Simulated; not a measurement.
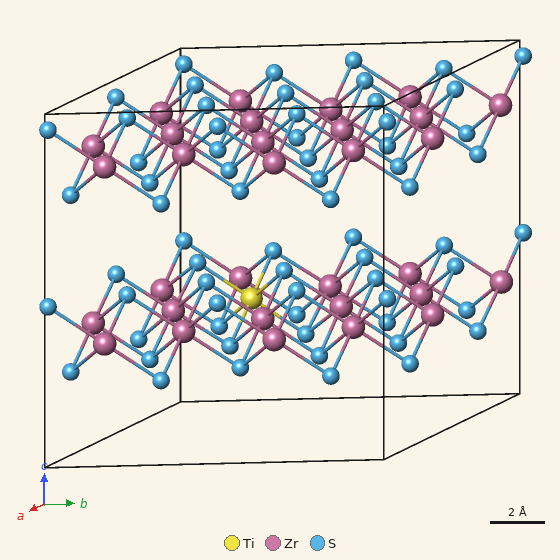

The image is a ball-and-stick drawing of a crystal, viewed slightly off an axis. Lines trace the edges of the supercell. The host is ZrS2, in a cell of 72 sites, and the cell carries a charge of -1.

### Spot the defect.

Titanium on a zirconium site (a substitutional impurity). It is bonded to six S in an octahedral arrangement at about 2.5 Å. Some metal-metal contacts may not be counted.

Method used: unnamed code, DFT PBE, scalar-relativistic, plane waves, PAW. It ran with an energy cutoff of 420 eV, 1×1×1 k-points, Gaussian smearing of 0.01 eV, collinear spins.

### Is a magnetic moment found?

Yes, a net moment of 1.0 μB per cell in this solution.

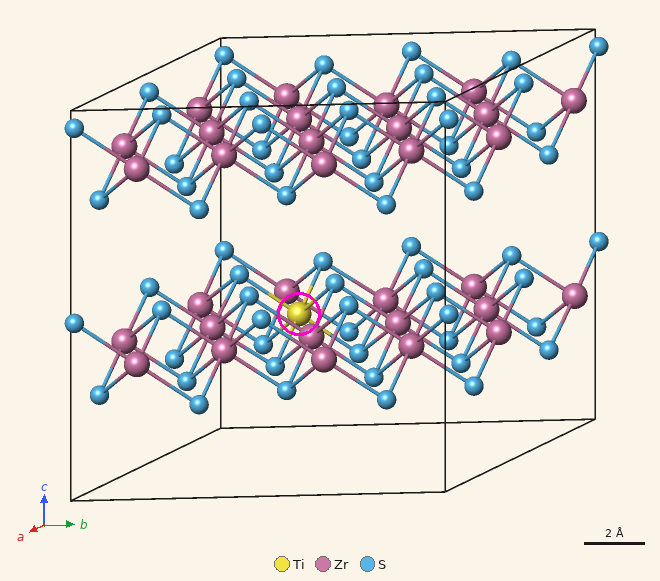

The same cell with a ring at the defect's site.

The atoms were relaxed in the host's cell with the program, DFT PBE, scalar-relativistic, plane waves, PAW.

The PBE relaxation behind this (72 atoms in its input) needed 2.9 min on 4 threads of Arm Neoverse V2, with a peak memory of 3.9 GiB. The machine was shared, and the program was a development build.
